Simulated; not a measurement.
System: Al, space group Im-3m (No. 229).

Structure:
```yaml
crystal:
  lattice:
    - [-1.59437, 1.59437, 1.59437]
    - [1.59437, -1.59437, 1.59437]
    - [1.59437, 1.59437, -1.59437]
  atoms:
    - { symbol: Al, position: [0.00000, 0.00000, 0.00000] }
```

Calculation: third-order Birch-Murnaghan fit to density functional energies at scaled volumes of the given relaxed cell, shape and atoms relaxed at each volume (as far as symmetry leaves them free); energies count from the fitted minimum; plane waves with PAW datasets, Γ-centred k mesh. Level: r2SCAN, no spin polarisation.

| setting | value |
| --- | --- |
| wave cutoff | 500 eV |
| k mesh | 18×18×18 |
| occupations | Gaussian |
| smearing width | 0.1 eV |

Predict the energy above the minimum and pressure against volume. The volume takes the values 14.266, 14.753, 15.239, 15.725, 16.212, 16.698, 17.184, 17.833 Å³/atom.

A third-order Birch–Murnaghan fit gives V0 = 16.21 Å³/atom, B0 = 80.9 GPa and B′ = 4.5. The energy above the minimum is 74.3 meV/atom at volume 14.266 Å³/atom and 34.5 meV/atom at 17.833 Å³/atom; the lowest computed point is at volume 16.212 Å³/atom (0.0 meV/atom), and no other minimum shows. The pressure falls from 13.81 GPa at volume 14.266 Å³/atom to −6.33 GPa at 17.833 Å³/atom, and changes sign near 16.21 Å³/atom. The solid is metallic at every point.

| volume (Å³/atom) | energy above the minimum (meV/atom) | pressure (GPa) |
| --- | --- | --- |
| 14.266 | 74.3 | 13.81 |
| 14.753 | 39.2 | 9.46 |
| 15.239 | 16.4 | 5.76 |
| 15.725 | 3.8 | 2.63 |
| 16.212 | 0.0 | −0.02 |
| 16.698 | 3.5 | −2.26 |
| 17.184 | 13.3 | −4.18 |
| 17.833 | 34.5 | −6.33 |

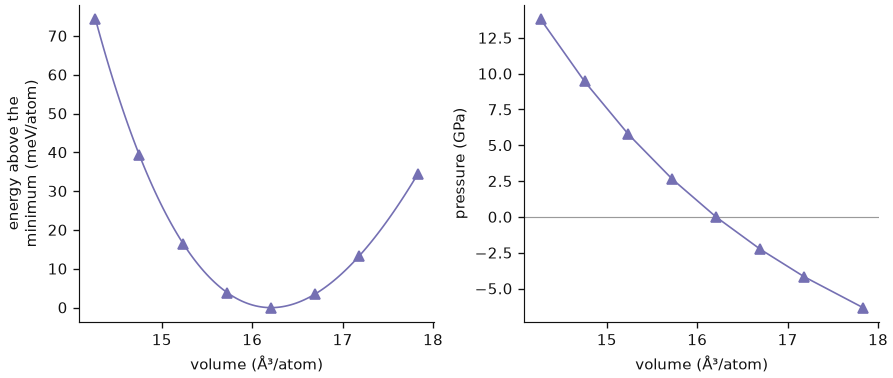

Wall-clock times, where recorded: r2SCAN single point (7 runs), 1.7 to 3.6 s each; r2SCAN cell relaxation, 7 s. They ran on one thread of Intel Xeon Platinum 8488C (Sapphire Rapids). Launch command: `dft run input.yaml --threads 1 --pin off --max-ram 2560MiB --backend cpu --events-out ev --progress --plain --runs-dir out`. The times give a sense of scale, and aren't a controlled comparison. The hosts were shared, so the times are rough. The program was a development build.
